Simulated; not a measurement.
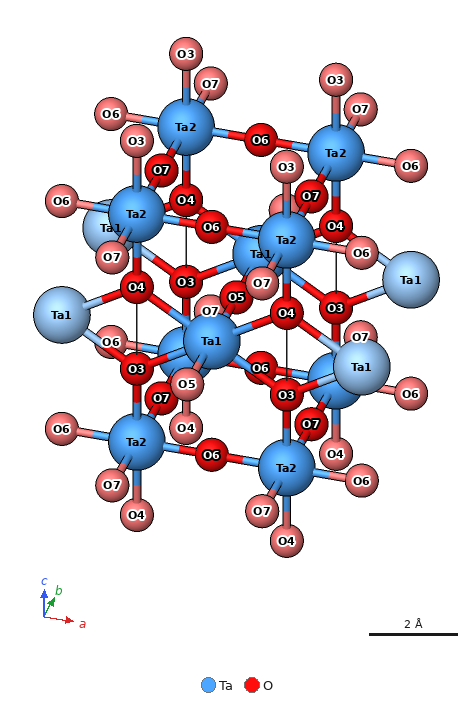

Figure 1. The input geometry of run 1 (ball-and-stick view of the cell of the calculation, seen at an oblique angle; neighbours outside the cell are drawn fainter; atoms are numbered from 1 in the order of the input).

**What a change does: geometry relaxation on Ta₂O₅**

System: Ta₂O₅ (Pmmm, 7 atoms in the cell).
Method of run 1: DFT r2SCAN, scalar-relativistic, plane waves, PAW, no spin polarisation.

The structure derives from an entry of the Crystallography Open Database. Text and figures count atoms from 1; the logs count them from 0 in places.

**Input, run 1**
```yaml
crystal:
  lattice:
    - [3.6076266672, 0.0, 0.0]
    - [0.0, 3.7903227683, 0.0]
    - [0.0, 0.0, 6.2762284275]
  atoms:
    - { symbol: Ta, position: [0.5, 0.0, 0.5] }
    - { symbol: Ta, position: [0.0, 0.0, 0.0] }
    - { symbol: O, position: [0.0, 0.0, 0.3208373821] }
    - { symbol: O, position: [0.0, 0.0, 0.6791626179] }
    - { symbol: O, position: [0.5, 0.5, 0.5] }
    - { symbol: O, position: [0.5, 0.0, 0.0] }
    - { symbol: O, position: [0.0, 0.5, 0.0] }
basis:
  ecutwfc: 500
kpoints:
  mp_grid: { grid: [8, 8, 4] }
hamiltonian:
  xc: r2scan
scf:
  occupations: { method: gaussian, width: 0.02 }
output:
  forces: true
  stress: true
  eigenvalues: true
relax:
  adjacent_minimum: "off"
  f_tol: 0.01
  max_steps: 30
  cell: { stress_tol: 0.1, fix: [volume] }
```

Launched with:
```bash
dft run input.yaml --threads 2 --pin off --max-ram 5120MiB --backend cpu --events-out ev --progress --plain --runs-dir out
```

Hardware: 2 threads of Intel Xeon @ 2.50GHz (Skylake/Cascade Lake), 32 GiB of memory available, shared host.

**Output, shortened to warnings, some set-up lines, iterations and results (run 1)**
```
Basis set: ecut = 500 eV, 2183 PW (Γ), exchange–correlation on 108×120×192 points (64 copies of the dense FFT grid, shifted against one another)
Symmetry: 8 space group operations
k-points: 75 of 256
Initial density: superposition of atomic densities (neutral atoms: chi_scale 0, normalization atom), corrected by the library's trained network
[...]
SCF iter   1: F=—  HF=-22737.497859 eV  |F-HF|=—  |Δ(HF+E_count)|=         —  Δρ=1.65e-2  dr2=3.04e-1  dr2_τ=5.99e-1  ethr=1.77e-3  ⟨swp⟩=6.2  Hψ=10905  notcnv=0
SCF iter   2: F=—  HF=-22737.548369 eV  |F-HF|=—  |Δ(HF+E_count)|=   5.05e-2  Δρ=7.60e-3  dr2=3.01e-2  dr2_τ=1.33e-2  ethr=5.43e-4  ⟨swp⟩=2.2  Hψ=4896  notcnv=0  defer=161
SCF iter   3: F=—  HF=-22737.548161 eV  |F-HF|=—  |Δ(HF+E_count)|=   2.08e-4  Δρ=3.49e-3  dr2=9.31e-3  dr2_τ=7.08e-4  ethr=5.38e-5  ⟨swp⟩=2.9  Hψ=4611  notcnv=0  defer=161
SCF iter   4: F=—  HF=-22737.547416 eV  |F-HF|=—  |Δ(HF+E_count)|=   7.45e-4  Δρ=7.93e-4  dr2=6.06e-4  dr2_τ=9.58e-5  ethr=1.66e-5  ⟨swp⟩=2.0  Hψ=3912  notcnv=0  defer=161
SCF iter   5: F=—  HF=-22737.547390 eV  |F-HF|=—  |Δ(HF+E_count)|=   2.57e-5  Δρ=3.66e-4  dr2=1.17e-4  dr2_τ=1.47e-5  ethr=1.08e-6  ⟨swp⟩=2.0  Hψ=3878  notcnv=0  defer=161
[... 29 lines ...]
SCF iter   3: F=—  HF=-22737.557266 eV  |F-HF|=—  |Δ(HF+E_count)|=   1.16e-6  Δρ=2.21e-6  dr2=3.15e-9  dr2_τ=8.84e-10  ethr=8.38e-11  ⟨swp⟩=2.0  Hψ=4123  notcnv=0
SCF iter   4: F=—  HF=-22737.557266 eV  |F-HF|=—  |Δ(HF+E_count)|=  2.40e-10  Δρ=6.59e-7  dr2=3.97e-10  dr2_τ=6.17e-11  ethr=5.63e-12  ⟨swp⟩=2.0  Hψ=4033  notcnv=0
SCF iter   5: F=-22737.557266 eV  HF=-22737.557266 eV  |F-HF|=1.24e-10  |Δ(HF+E_count)|=  5.53e-10  Δρ=2.70e-7  dr2=7.66e-11  dr2_τ=1.35e-11  ethr=1.00e-12  ⟨swp⟩=4.2  …
SCF 5 converged in 5 iterations: F = -22737.557266 eV  dr2 = 7.66e-11
relax step   5: F+E_penalty+E_count = -22737.55726628 eV  Δ(F+E_penalty+E_count) = +3.059e-5 eV  max|allowed force component| = 1.126e-4 eV/Å  Δτ_max = 0.0000 Å  P = +15.221 …
basis re-selected at this cell: Δ(F+E_penalty+E_count) = +3.059e-5 eV, ΔP = +0.000 GPa vs the last step (what re-selecting the basis moved, of the pressure what is left beyond the Pulay correction that the steps carried, after the strain that the cell walked since its last selection, with what the …
SCF converged after 5 iterations
Free energy (F): -22737.557266 eV
Harris-Foulkes:  -22737.557266 eV  (|F-HF|=1.24e-10)
Internal energy: -22737.557266 eV  (E = F + TS)
E sigma→0 (E₀):  -22737.557266 eV
Fermi energy:    9.740663 eV
--- Per-component energies (eV) ---
  E_band       = -499.239558
  E_kinetic    = 1618.029131
  E_local      = -3681.044310  (includes V_loc(G=0)·N_el)
  E_nonlocal   = 267.256164
  E_hartree    = 1320.110003
  E_xc         = -775.511053
  E_vxc        = -971.310132  (∫ρ·V_xc dr)
  E_paw        = -17648.394958  (= ΣΔE_a)
  E_vpaw       = -428.452672  (= ΣTr[D̂ρ^β])
  E_aug_tail   = 0.005443  (compensation charges beyond the density's cutoff)
  E_vtau       = 56.056894  (kinetic-family band-sum trace: ∫τ·v_τ [+ j·A + Jᵃ·Aᵃ] dr)
  E_ewald      = -3836.335423
  E_core_change = -1.672265  (= ΣΔE_core)
  E_smearing   = -0.000000  (= −TS)
  E_closure    = 0.000000  (closes the sum)
  Σ components = -22737.557266   (vs F -22737.557266, Δ=0.00e0)
--- Forces (eV/Å), atoms counted from 1 ---
  atom   1  Ta     0.00000000     0.00000000     0.00000000
  atom   2  Ta     0.00000000     0.00000000     0.00000000
  atom   3  O      0.00000000     0.00000000    -0.00011261
  atom   4  O     -0.00000000    -0.00000000     0.00011261
  atom   5  O     -0.00000000     0.00000000     0.00000000
  atom   6  O      0.00000000     0.00000000     0.00000000
  atom   7  O     -0.00000000     0.00000000     0.00000000
  max |Σ_I F_I| component: 1.26e-29 eV/Å
--- Stress (GPa, compression-positive) ---
       15.223431       0.000000      -0.000000
        0.000000      15.216398      -0.000000
       -0.000000      -0.000000      15.223891
  P = ⅓ Tr σ = 15.2212 GPa (152.212 kbar)
--- Relaxed structure (4 steps of the walk, 4 accepted, 1 SCFs on fresh bases) ---
  F+E_penalty+E_count = -22737.55726628 eV   max|allowed force component| = 1.126e-4 eV/Å   (the final SCF, on the basis selected at the relaxed cell)
  cell:  # Å, volume = 85.8216 Å³
[...]
```

For run 2 the input was changed thus:
```diff
+  hubbard: { sites: [{ species: Ta, l: d, u_eff: 8.0 }], double_counting: fll }
```

How does run 2 compare with run 1?

The total energies belong to different models, so their difference says nothing on which is more stable or more accurate. The gap on the mesh goes from 0.71 to 1.86 eV. The pressure goes from 15.22 to 20.36 GPa. U penalises partly filled orbitals: filled states of the shell move down and empty ones up, so the larger U gives the wider gap. The SCF takes 30 iterations over all geometry steps against 29. The two runs start from different initial densities, which also moves the count.

**Output, shortened to warnings, some set-up lines, iterations and results (run 2)**
```
Basis set: ecut = 500 eV, 2183 PW (Γ), exchange–correlation on 108×120×192 points (64 copies of the dense FFT grid, shifted against one another)
Symmetry: 8 space group operations
k-points: 75 of 256
Initial density: superposition of atomic densities (chi_scale 0.1, normalization cell, long waves of neutral atoms under a Hubbard term (reshape's long-wave potential 0.03 eV rms, cloud 2.36 Å wide))
[...]
SCF iter   1: F=—  HF=-22724.355552 eV  |F-HF|=—  |Δ(HF+E_count)|=         —  Δρ=1.18e-1  dr2=1.22e1  dr2_τ=1.80e0  ethr=3.10e-3  ⟨swp⟩=6.1  Hψ=10896  notcnv=0
SCF iter   2: F=—  HF=-22722.163328 eV  |F-HF|=—  |Δ(HF+E_count)|=    2.19e0  Δρ=4.87e-2  dr2=1.33e0  dr2_τ=4.15e-1  ethr=3.10e-3  ⟨swp⟩=3.0  Hψ=5512  notcnv=0  defer=135
SCF iter   3: F=—  HF=-22722.474722 eV  |F-HF|=—  |Δ(HF+E_count)|=   3.11e-1  Δρ=2.31e-2  dr2=3.57e-1  dr2_τ=2.41e-2  ethr=2.37e-3  ⟨swp⟩=2.3  Hψ=3545  notcnv=0  defer=156
SCF iter   4: F=—  HF=-22722.521617 eV  |F-HF|=—  |Δ(HF+E_count)|=   4.69e-2  Δρ=4.46e-3  dr2=1.56e-2  dr2_τ=1.81e-3  ethr=6.38e-4  ⟨swp⟩=3.0  Hψ=4785  notcnv=0  defer=181
SCF iter   5: F=—  HF=-22722.524403 eV  |F-HF|=—  |Δ(HF+E_count)|=   2.79e-3  Δρ=2.88e-3  dr2=4.90e-3  dr2_τ=1.07e-3  ethr=2.79e-5  ⟨swp⟩=2.6  Hψ=5108  notcnv=0  defer=182
[... 30 lines ...]
SCF iter   2: F=—  HF=-22722.534926 eV  |F-HF|=—  |Δ(HF+E_count)|=   2.15e-5  Δρ=4.62e-5  dr2=4.52e-8  dr2_τ=8.83e-7  ethr=3.13e-10  ⟨swp⟩=2.0  Hψ=4042  notcnv=0
SCF iter   3: F=—  HF=-22722.534927 eV  |F-HF|=—  |Δ(HF+E_count)|=   9.39e-7  Δρ=1.35e-6  dr2=1.03e-9  dr2_τ=2.85e-10  ethr=8.08e-11  ⟨swp⟩=2.1  Hψ=4121  notcnv=0
SCF iter   4: F=-22722.534927 eV  HF=-22722.534927 eV  |F-HF|=4.11e-10  |Δ(HF+E_count)|=  3.67e-10  Δρ=4.89e-7  dr2=1.03e-10  dr2_τ=2.64e-11  ethr=1.00e-12  ⟨swp⟩=5.7  …
SCF 5 converged in 4 iterations: F = -22722.534927 eV  dr2 = 1.03e-10
relax step   5: F+E_penalty+E_count = -22722.53492672 eV  Δ(F+E_penalty+E_count) = +1.823e-5 eV  max|allowed force component| = 3.708e-4 eV/Å  Δτ_max = 0.0000 Å  P = +20.363 …
basis re-selected at this cell: Δ(F+E_penalty+E_count) = +1.823e-5 eV, ΔP = +0.000 GPa vs the last step (what re-selecting the basis moved, of the pressure what is left beyond the Pulay correction that the steps carried, after the strain that the cell walked since its last selection, with what the …
SCF converged after 4 iterations
Free energy (F): -22722.534927 eV
Harris-Foulkes:  -22722.534927 eV  (|F-HF|=4.11e-10)
Internal energy: -22722.534927 eV  (E = F + TS)
E sigma→0 (E₀):  -22722.534927 eV
Fermi energy:    10.921995 eV
--- Per-component energies (eV) ---
  E_band       = -491.142028
  E_kinetic    = 1620.571937
  E_local      = -3677.282080  (includes V_loc(G=0)·N_el)
  E_nonlocal   = 265.417992
  E_hartree    = 1318.348063
  E_xc         = -776.726842
  E_vxc        = -972.665528  (∫ρ·V_xc dr)
  E_hubbard    = 14.220998  (on-site DFT+U / exact-exchange correction)
  E_vhub       = 8.924936  (the Hubbard potential's part of the band-sum identity)
  E_paw        = -17648.578235  (= ΣΔE_a)
  E_vpaw       = -428.702190  (= ΣTr[D̂ρ^β])
  E_aug_tail   = 0.005525  (compensation charges beyond the density's cutoff)
  E_vtau       = 55.891199  (kinetic-family band-sum trace: ∫τ·v_τ [+ j·A + Jᵃ·Aᵃ] dr)
  E_ewald      = -3836.840020
  E_core_change = -1.672265  (= ΣΔE_core)
  E_smearing   = -0.000000  (= −TS)
  E_closure    = 0.000000  (closes the sum)
  Σ components = -22722.534927   (vs F -22722.534927, Δ=0.00e0)
--- Forces (eV/Å), atoms counted from 1 ---
  atom   1  Ta    -0.00000000     0.00000000     0.00000000
  atom   2  Ta     0.00000000     0.00000000     0.00000000
  atom   3  O      0.00000000     0.00000000    -0.00037085
  atom   4  O     -0.00000000     0.00000000     0.00037085
  atom   5  O      0.00000000     0.00000000     0.00000000
  atom   6  O      0.00000000    -0.00000000     0.00000000
  atom   7  O      0.00000000     0.00000000     0.00000000
  max |Σ_I F_I| component: 1.58e-30 eV/Å
--- Stress (GPa, compression-positive) ---
       20.371135      -0.000000       0.000000
       -0.000000      20.352233      -0.000000
        0.000000      -0.000000      20.366164
  P = ⅓ Tr σ = 20.3632 GPa (203.632 kbar)
Occupation matrices written to [file]
--- Relaxed structure (4 steps of the walk, 4 accepted, 1 SCFs on fresh bases) ---
[...]
```

**The two runs side by side**

| quantity | run 1 | run 2 |
| --- | --- | --- |
| outcome | converged | converged |
| free energy per atom (eV) | −3248.2225 | −3246.0764 |
| gap on the mesh (eV) | 0.71 | 1.86 |
| pressure (GPa) | 15.22 | 20.36 |
| largest force (eV/Å) | 0.000 | 0.000 |
| SCF iterations | 29 | 30 |
| irreducible k-points | 75 | 75 |
| wall time (shared host) | 62 s | 78 s |

For both runs: Spin–orbit coupling is left out, which matters for Ta. For run 1: The cell is under a pressure of 15.2 GPa at this level, so it is not at its volume of zero pressure. For run 2: The cell is under a pressure of 20 GPa at this level, so it is not at its volume of zero pressure.
